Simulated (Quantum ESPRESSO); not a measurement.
# HgTe: 7 runs along one coordinate

System: HgTe (2 atoms in the cell).
Method: Kohn-Sham DFT of a periodic cell, optB88-vdW, PseudoDojo 0.4.1 SR PBE standard, no spin polarisation (Quantum ESPRESSO 7.5).

The 7 runs differ only in the geometry, by an even scaling of the cell at fixed fractional positions. The structure derives from an entry of the Crystallography Open Database.

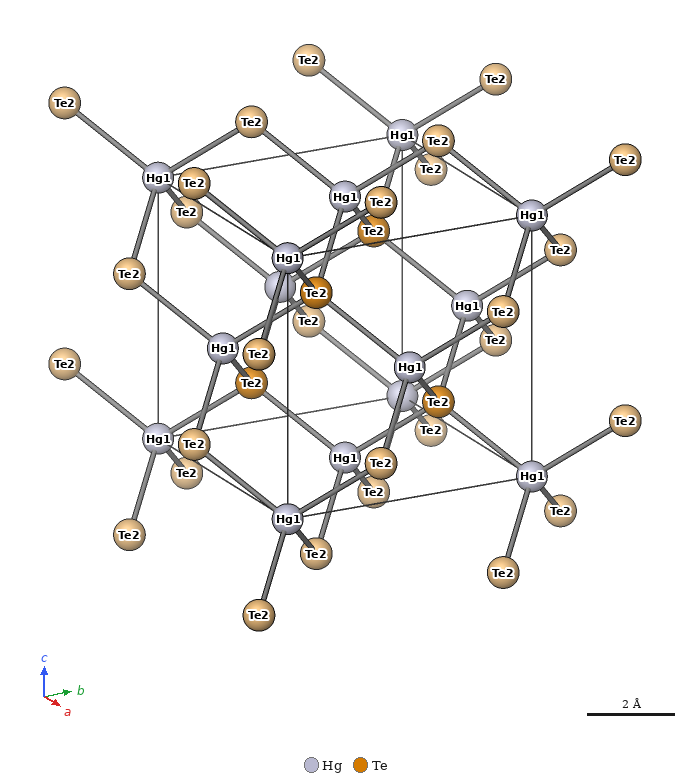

Figure 1. The structure of run 4 (ball-and-stick view of the cell 4 times as large as that of the calculation, set on its symmetry axes, seen at an oblique angle; neighbours outside the cell are drawn fainter; atoms are numbered from 1 in the order of the input).

**Input of run 4**
```
&CONTROL
  calculation = 'scf'
  prefix = 'pwscf'
  outdir = './tmp'
  pseudo_dir = './pseudo'
  tprnfor = .true.
  tstress = .true.
  disk_io = 'nowf'
/
&SYSTEM
  ibrav = 0
  nat = 2
  ntyp = 2
  ecutwfc = 80
  nbnd = 26
  input_dft = 'vdw-df-obk8'
  occupations = 'smearing'
  smearing = 'fd'
  degauss = 0.00367493
/
&ELECTRONS
  conv_thr = 4d-10
  electron_maxstep = 120
  mixing_beta = 0.5
/
ATOMIC_SPECIES
Hg   200.5920 Hg.upf
Te   127.6000 Te.upf
CELL_PARAMETERS angstrom
   0.0000000000    3.2145000000    3.2145000000
   3.2145000000    0.0000000000    3.2145000000
   3.2145000000    3.2145000000    0.0000000000
ATOMIC_POSITIONS crystal
Hg     0.0000000000    0.0000000000    0.0000000000
Te     0.7500000000    0.7500000000    0.7500000000
K_POINTS automatic
7 7 7 0 0 0
```

Command:
```bash
OMP_NUM_THREADS=1 pw.x -in pw.in > pw.out
```

Lattice vectors (Å) and fractional positions of run 4:
```
   0.000000    3.214500    3.214500
   3.214500    0.000000    3.214500
   3.214500    3.214500    0.000000
Hg  0.000000  0.000000  0.000000
Te  0.750000  0.750000  0.750000
```

Run 2 differs from it as follows:
```diff
-   0.0000000000    3.2145000000    3.2145000000
-   3.2145000000    0.0000000000    3.2145000000
-   3.2145000000    3.2145000000    0.0000000000
+   0.0000000000    3.1710554852    3.1710554852
+   3.1710554852    0.0000000000    3.1710554852
+   3.1710554852    3.1710554852    0.0000000000
```

**Results, with one run withheld**

```tsv
run	volume per atom (Å³)	free energy per atom, from the lowest run given (meV)	pressure (GPa)
1	31.223	110.01	8.28
2	31.887	?	?
3	32.551	53.56	5.41
4	33.215	33.59	4.21
5	33.880	18.33	3.13
6	34.544	7.28	2.17
7	35.208	0.00	1.32
```

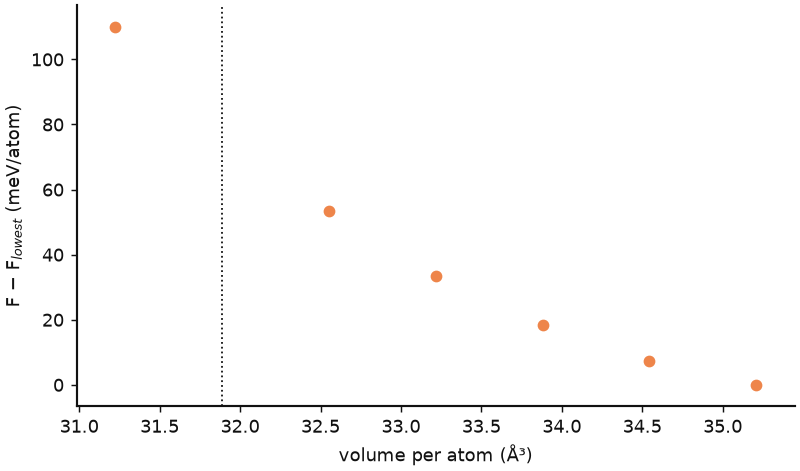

Figure 2. Free energy per atom of the runs given; the dotted line marks run 2.

Fit the runs given and predict run 2.

A cubic polynomial in V^(−2/3) (the Birch–Murnaghan form), fitted to the 6 runs given, misses them by at most 0.01 meV per atom. With x = V^(−2/3) − 0.09643 Å⁻², it reads F = 29.015 + 12721 x + 1.2324e+06 x² + 7.4838e+06 x³ (meV per atom). At run 2 it gives 78.81 meV per atom, and the run itself gives 78.83. The slope of the fit gives a pressure −dF/dV of 6.78 GPa there, and the run prints 6.76 GPa. The fit has no minimum inside this range.

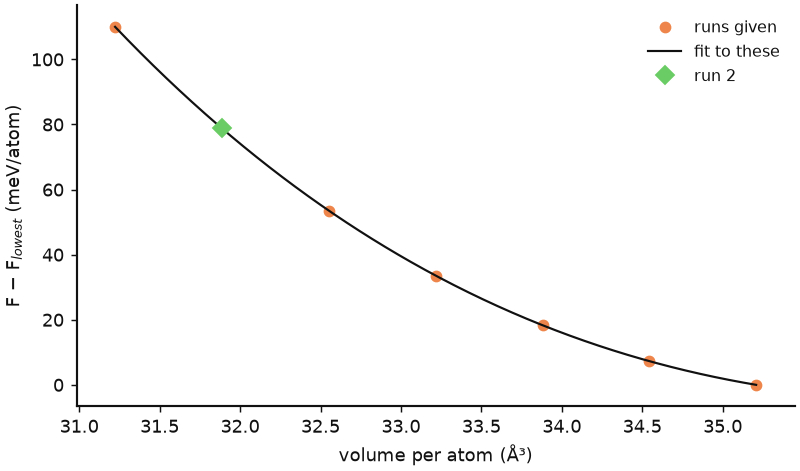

Figure 3. The fit and the withheld run.

**Some lines of the output (run 2)**
```
[...]
     unit-cell volume          =     430.3662 (a.u.)^3
     number of k points=    20  Fermi-Dirac smearing, width (Ry)=  0.0037
     total energy              =    -543.72088208 Ry
     total energy              =    -543.73771336 Ry
     total energy              =    -543.73908703 Ry
     total energy              =    -543.73912756 Ry
     total energy              =    -543.73913091 Ry
     total energy              =    -543.73913119 Ry
     total energy              =    -543.73913120 Ry
     the Fermi energy is     9.6878 ev
!    total energy              =    -543.73913120 Ry
     The total energy is F=E-TS. E is the sum of the following terms:
     Computing stress (Cartesian axis) and pressure
          total   stress  (Ry/bohr**3)                   (kbar)     P=       67.60
```

Notes: The record of the run, not the program, notes: potentials made for another functional. Points of doubt noted for this run: potentials made for another functional. Spin–orbit coupling is left out, which matters for Hg.

Cost: 7 timed runs behind this (optB88-vdW single point; inputs of 2 atoms) took 69 to 70 s of wall time each (median 70 s), on one thread of AMD EPYC 9R45 (Zen 5). The hosts were shared with other jobs.
